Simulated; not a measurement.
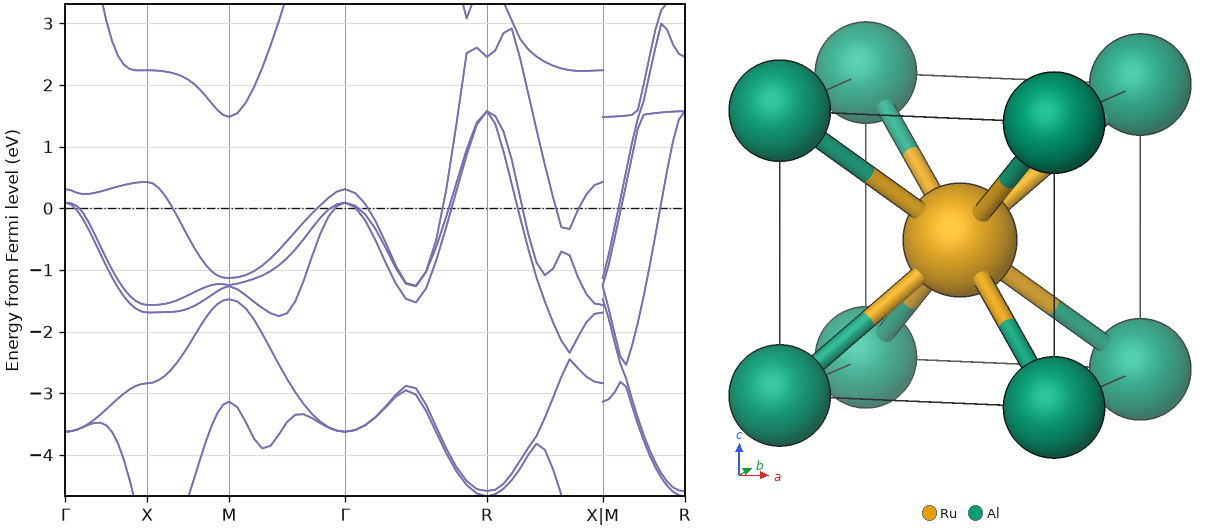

Band structure, beside the structure. Energies are counted from the Fermi level.

The material is CsCl-type RuAl, space group Pm-3m (No. 221), 2 atoms in the cell; cubic a = 2.992 Å.

LDA, built-in PAW, spin-orbit coupling, no magnetisation, 7×7×7 k mesh, 420 eV cutoff, Fermi-Dirac smearing of 0.05 eV.

> Metal, semiconductor or insulator?

A metal: 6 spinor bands cross the Fermi level along this path (the two partners of a degenerate pair count as two).

> On which lines of the path do bands cross the Fermi level?

Bands cross the Fermi level on every line of the path.

> Which levels at Γ lie nearest to the Fermi level?

At Γ the nearest levels lie 3.63 eV below and 0.09 eV above the Fermi level.

The PAW data sets were made with another functional. The k mesh is thin for a metal, so its Fermi level is uncertain. The cell is at −8 GPa in this functional.

A run of the LDA band structure with spin-orbit coupling behind this (2 atoms in its input) took 4.2 s of wall time on 2 threads of Arm Neoverse V2, with a peak memory of 0.32 GiB. The host was shared, so the time is rough. The program was a development build.
